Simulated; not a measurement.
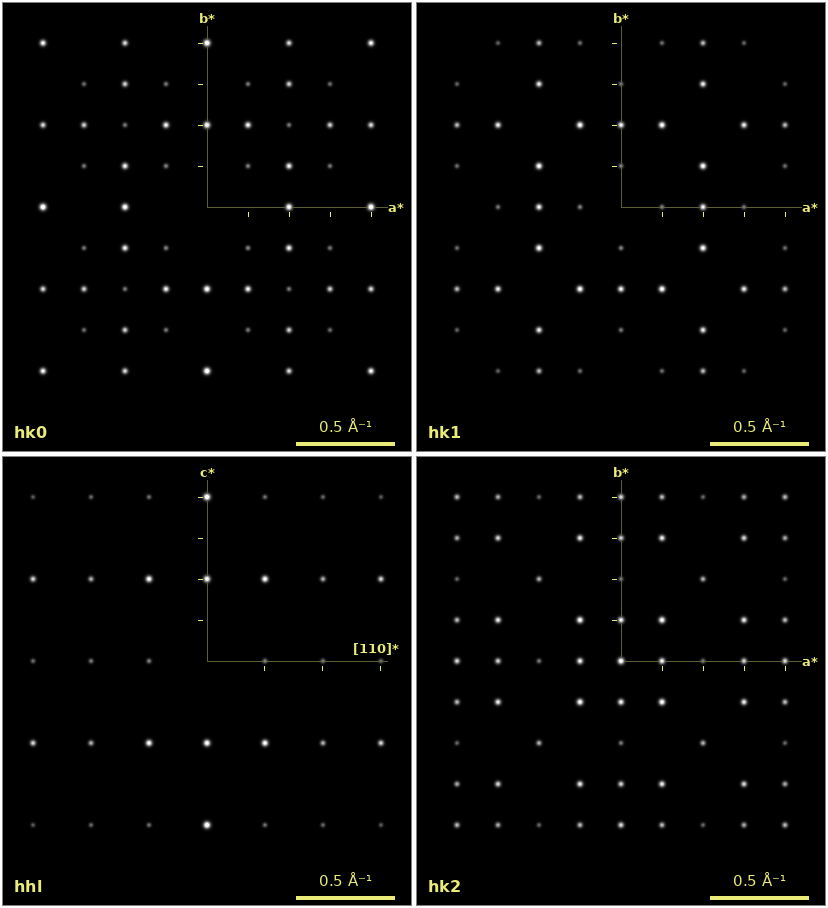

Simulated precession-type sections (X-rays; kinematic intensities, B = 0.5 Å²). The ticks mark integer indices of the conventional cell.

What cell do the layers give?

Answer. a* = 0.210, b* = 0.210, c* = 0.210 Å⁻¹; the cell is cubic with a = 4.77 Å.

List the systematic absences.

Answer. Reflections are present only under these conditions. hkl: no condition; hk0: no condition; hhl: l = 2n; h00: h = 2n. The lattice is primitive (P). Further gaps, such as 0 4 1, 4 0 1, 1 4 0, come from atoms on special positions, not from the group's general conditions.

Which space groups fit?

Answer. The intensities have Laue symmetry m-3m (the hk0 layer shows 4mm, hk1 shows 4mm). With these conditions the candidates are P-43n (No. 218), Pm-3n (No. 223). Diffraction geometry alone does not choose among them; the structure has Pm-3n. The compound is V3Ge. Structure: the input geometry of an electronic-structure calculation (not necessarily at equilibrium).

Timing: the calculation behind this (8 atoms in its input) took 10 s of wall time on 2 threads (processor not recorded). Command: `dft run input.yaml --threads 2 --pin off --max-ram 5120MiB --backend cpu --events-out ev --progress --plain --runs-dir out`. The program was a development build.
